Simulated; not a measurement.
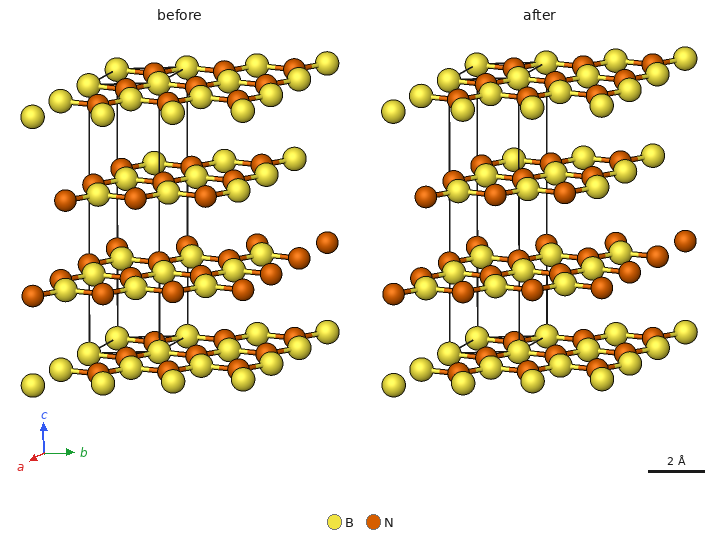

The structure of solid BN (set up in Cm) before (left) and after (right) a relaxation, at one scale.

Style: ball-and-stick. Shown: the conventional cell (3 times the calculation's cell), repeated 3 × 3 × 1 with one cell outlined, slightly off an axis. Lengths and directions refer to the drawn axes.

Case: volume × 1.06, shape and atoms relaxed.

All numbers below come from DFT PBEsol+D3(BJ), scalar-relativistic, plane waves, PAW. (plane-wave cutoff 420 eV; k-point mesh 12 × 12 × 12; occupations gaussian; smearing width 0.02 eV; no spin polarisation; cell relaxed at fixed volume; force threshold 0.01 eV/Å; at most 30 steps)

> What changed between the two?

The atoms keep their places relative to the cell (all moves are under 0.005 Å). The drawn cell changes at constant volume: a = b 2.526 → 2.503 Å (−0.9 %), c 9.927 → 10.108 Å (+1.8 %). Some distances before and after: B–N 1.458 → 1.445 Å. The space group stays Cm (No. 8). After 3 accepted moves (5 points after the start) the energy has fallen by 5.1 meV per atom. Largest force component: 0.0041 eV/Å at the start, 0.0013 eV/Å at the end. Pressure: −7.51 GPa at the start and −1.33 GPa at the end. At 2 points the geometry stayed and the basis and grid were re-selected for the new cell (energy shift of 0.2 meV per atom at most each time).

The PBEsol+D3(BJ) fixed-volume relaxation behind this (2 atoms in its input) took 1.9 min on one thread of Arm Neoverse V1, with a peak memory of 0.5 GiB. The command was `dft run input.yaml --threads 1 --pin off --max-ram 2560MiB --backend cpu --events-out ev --progress --plain --runs-dir out`. The host was shared with other jobs. The program was a development build.
